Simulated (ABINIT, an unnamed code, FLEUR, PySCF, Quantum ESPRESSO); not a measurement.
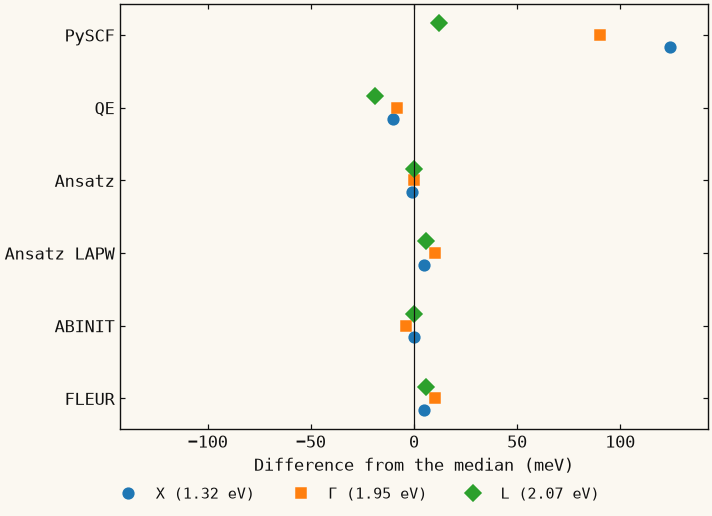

Lowest conduction level at each named k point, counted from the valence-band top at Γ, for zincblende AlAs, space group F-43m (No. 216), 2 atoms in the primitive cell; cubic a = 5.661 Å. Six runs by five programs used PBEsol (no spin polarisation, no spin-orbit coupling) on the same cell and 8×8×8 k mesh. The plot shows each result less the median of the plane-wave and all-electron runs, which the legend gives.

Question: How well do the programs agree?

Answer: The plane-wave and all-electron programs (FLEUR, Quantum ESPRESSO, ABINIT, unnamed-code LAPW and the unnamed code) agree within 25 meV at these points; their potentials differ as well, also in the shells treated as valence. PySCF departs by up to +124 meV (at X).

| program | kind | valence electrons | X (eV) | Γ (eV) | L (eV) |
| --- | --- | --- | --- | --- | --- |
| FLEUR | all-electron | – | 1.330 | 1.964 | 2.080 |
| ABINIT | plane waves | 18 | 1.325 | 1.950 | 2.074 |
| unnamed-code LAPW | all-electron | – | 1.330 | 1.964 | 2.080 |
| unnamed code | plane waves | 26 | 1.324 | 1.954 | 2.074 |
| Quantum ESPRESSO | plane waves | 8 | 1.315 | 1.946 | 2.055 |
| PySCF | local basis | 8 | 1.449 | 2.044 | 2.086 |

Settings. all-electron, Fermi-Dirac smearing of 0.05 eV (FLEUR MaX-R8.1 (later development tree)). PseudoDojo NC SR PBEsol v0.4.1 standard, 1143 eV cutoff, Fermi-Dirac smearing of 0.05 eV (ABINIT 10.8.3 (patched build)). all-electron LAPW, Fermi-Dirac smearing of 0.05 eV (unnamed code). PseudoDojo stringent (PBEsol files), 1415 eV cutoff, Methfessel-Paxton smearing of 0.1 eV (unnamed code). GBRV 1.5 PBEsol, 612 eV cutoff, Fermi-Dirac smearing of 0.05 eV (Quantum ESPRESSO). DZVP-MOLOPT-SR/GTH-PBE (potentials made for PBE), 8×8×8 k mesh in the self-consistent step, Fermi-Dirac smearing of 0.05 eV (PySCF).

Spin-orbit coupling is left out, which matters for As. LDA, GGA and most meta-GGA functionals understate gaps. PySCF: the potentials were made for another functional. PySCF: the basis of atomic orbitals isn't converged, which shifts gaps and empty levels.

Wall times with 2 atoms in the input: PBEsol single point in the unnamed code, 11 s on one thread; PBEsol+D3(BJ) single point in the unnamed code, 18 s on one thread. They ran on Arm Neoverse / Intel Xeon processors. The hosts were shared, so the times are rough. The unnamed code was a development build. Quantum ESPRESSO was version 7.5.
